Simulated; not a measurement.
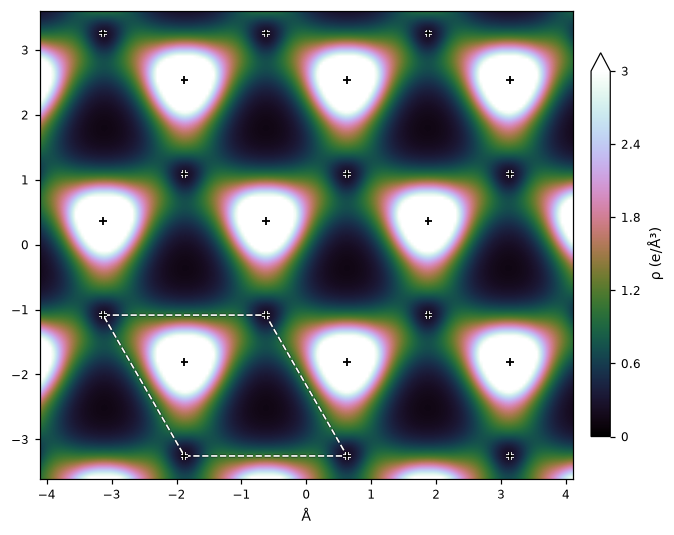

The valence electron density on a plane through atoms (crosses mark nuclei in the plane).

Computed with DFT PBE+D3(BJ), scalar-relativistic, plane waves, PAW.

Candidates:
A. CaH2O2, a = 3.59 Å, b = 3.59 Å, c = 4.78 Å, α = 90.00°, β = 90.00°, γ = 120.00°. Space group P-3m1.
B. BN, a = 2.51 Å, b = 2.51 Å, c = 10.13 Å, α = 90.00°, β = 90.00°, γ = 120.00°. Space group P3m1; a cell that goes back to a database of computed crystals (as listed there, or changed since), not necessarily the ambient phase.

Q: Which candidate gave the map?

A: Candidate B: BN on the (001) plane of the conventional cell, which holds B and N. B–N (1.45 Å): ρ at the midpoint is about 1.8 e/Å³.

Run times: of two timed runs behind this (PBE+D3(BJ) single point), the shorter needed 0.79 s of wall time and the longer 28 s, on 2 threads of AMD EPYC 7B13 (Zen 3) or AMD EPYC 9B45 (Zen 5). Shared hosts; development build.
